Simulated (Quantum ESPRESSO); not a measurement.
# A series of single points on Al

System: Al (Im-3m, 1 atom in the cell).
Method: Kohn-Sham DFT of a periodic cell, r2SCAN, SG15 PBE 1.2, no spin polarisation (Quantum ESPRESSO 7.5).

The 7 runs differ only in the geometry, by an even scaling of the cell at fixed fractional positions. The structure derives from a Materials Project entry.

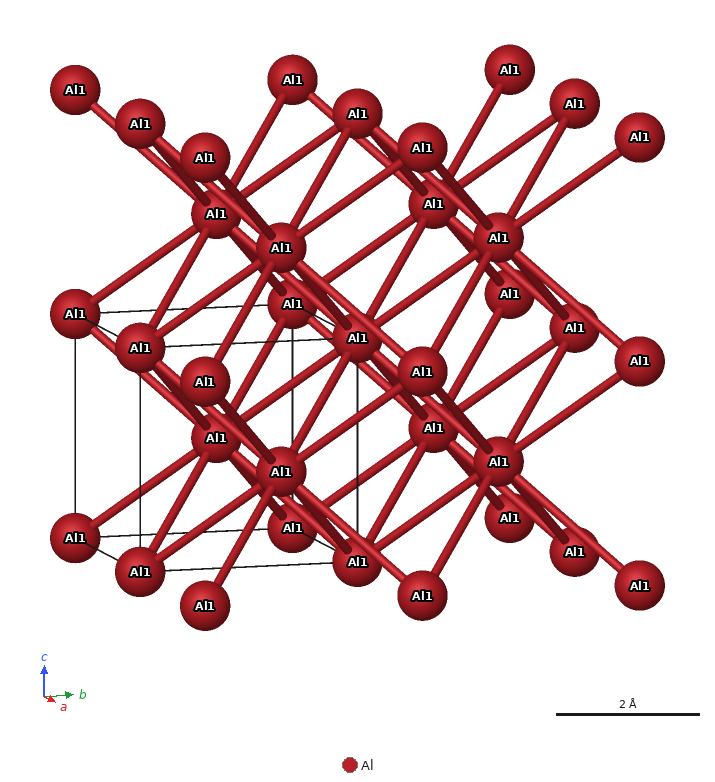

Figure 1. The structure of run 4 (ball-and-stick view of the cell 2 times as large as that of the calculation, set on its symmetry axes, repeated 2 × 2 × 2, seen slightly off an axis; atoms are numbered from 1 in the order of the input). An atom can appear more than once, as a periodic image.

## Input of run 4
```
&CONTROL
  calculation = 'scf'
  prefix = 'pwscf'
  outdir = './tmp'
  pseudo_dir = './pseudo'
  tprnfor = .true.
  tstress = .true.
  disk_io = 'nowf'
/
&SYSTEM
  ibrav = 0
  nat = 1
  ntyp = 1
  ecutwfc = 75
  nbnd = 11
  input_dft = 'r2scan'
  occupations = 'smearing'
  smearing = 'fd'
  degauss = 0.00367493
  nosym = .true.
  nr1 = 32
  nr2 = 32
  nr3 = 32
/
&ELECTRONS
  conv_thr = 1d-08
  electron_maxstep = 120
  mixing_beta = 0.5
/
ATOMIC_SPECIES
Al    26.9815 Al_ONCV_PBE-1.2.upf
CELL_PARAMETERS angstrom
  -1.5912186900    1.5912186900    1.5912186900
   1.5912186900   -1.5912186900    1.5912186900
   1.5912186900    1.5912186900   -1.5912186900
ATOMIC_POSITIONS crystal
Al     0.0000000000    0.0000000000    0.0000000000
K_POINTS automatic
9 9 9 0 0 0
```

Command:
```bash
OMP_NUM_THREADS=1 mpirun -n 2 pw.x -nk 2 -in pw.in > pw.out
```

Run 2 differs from it as follows:
```diff
-  -1.5912186900    1.5912186900    1.5912186900
-   1.5912186900   -1.5912186900    1.5912186900
-   1.5912186900    1.5912186900   -1.5912186900
+  -1.5697130985    1.5697130985    1.5697130985
+   1.5697130985   -1.5697130985    1.5697130985
+   1.5697130985    1.5697130985   -1.5697130985
```

## Results, with one run withheld

| run | volume per atom (Å³) | free energy per atom, from the lowest run given (meV) | pressure (GPa) |
| --- | --- | --- | --- |
| 1 | 15.149 | 32.49 | 7.91 |
| 2 | 15.471 | ? | ? |
| 3 | 15.793 | 8.79 | 3.85 |
| 4 | 16.116 | 2.69 | 2.08 |
| 5 | 16.438 | 0.00 | 0.45 |
| 6 | 16.760 | 0.46 | −1.06 |
| 7 | 17.083 | 3.85 | −2.46 |

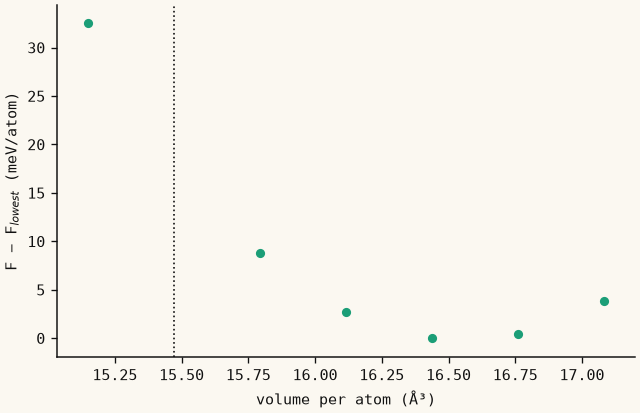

Figure 2. Free energy per atom of the runs given; the dotted line marks run 2.

Fit the runs given and predict run 2.

A cubic polynomial in V^(−2/3) (the Birch–Murnaghan form), fitted to the 6 runs given, misses them by at most 0.01 meV per atom. With x = V^(−2/3) − 0.15618 Å⁻², it reads F = 1.6424 + 1662.3 x + 3.7688e+05 x² − 9.1827e+05 x³ (meV per atom). At run 2 it gives 18.62 meV per atom, and the run itself gives 18.60. The slope of the fit gives a pressure −dF/dV of 5.87 GPa there, and the run prints 5.77 GPa. The two needn't agree exactly: the fit is approximate, and the printed stress is taken on a finite basis. The fit has its minimum at 16.548 Å³ per atom, where V d²F/dV² gives 78.1 GPa: the bulk modulus at this level, since symmetry fixes the shape and the positions.

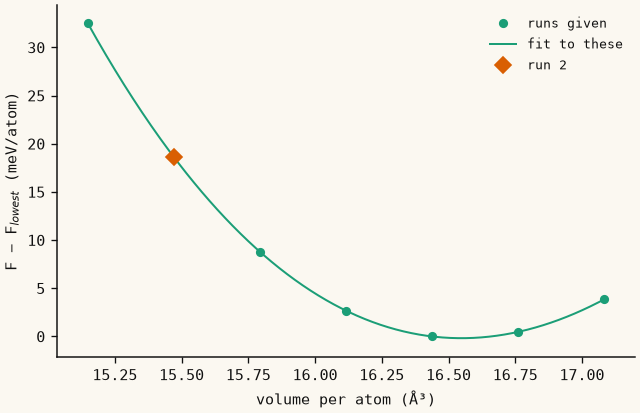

Figure 3. The fit and the withheld run.

## Some lines of the output (run 2)
```
[...]
     unit-cell volume          =     104.4041 (a.u.)^3
     number of k points=   365  Fermi-Dirac smearing, width (Ry)=  0.0037
     total energy              =    -138.45580392 Ry
     total energy              =    -138.48078243 Ry
     total energy              =    -138.48384103 Ry
     total energy              =    -138.48388713 Ry
     total energy              =    -138.48389195 Ry
     total energy              =    -138.48389220 Ry
     total energy              =    -138.48389222 Ry
     the Fermi energy is    12.1058 ev
!    total energy              =    -138.48389222 Ry
     The total energy is F=E-TS. E is the sum of the following terms:
     Computing stress (Cartesian axis) and pressure
          total   stress  (Ry/bohr**3)                   (kbar)     P=       57.70
```

Notes: Further notes kept with the run: potentials made for another functional. Points of doubt noted for this run: coarse mesh; potentials made for another functional.

Time and hardware: 7 timed runs behind this (r2SCAN single point) took 65 to 69 s of wall time each (median 66 s), on 2 MPI ranks of Arm Neoverse V2. The hosts were shared with other jobs.
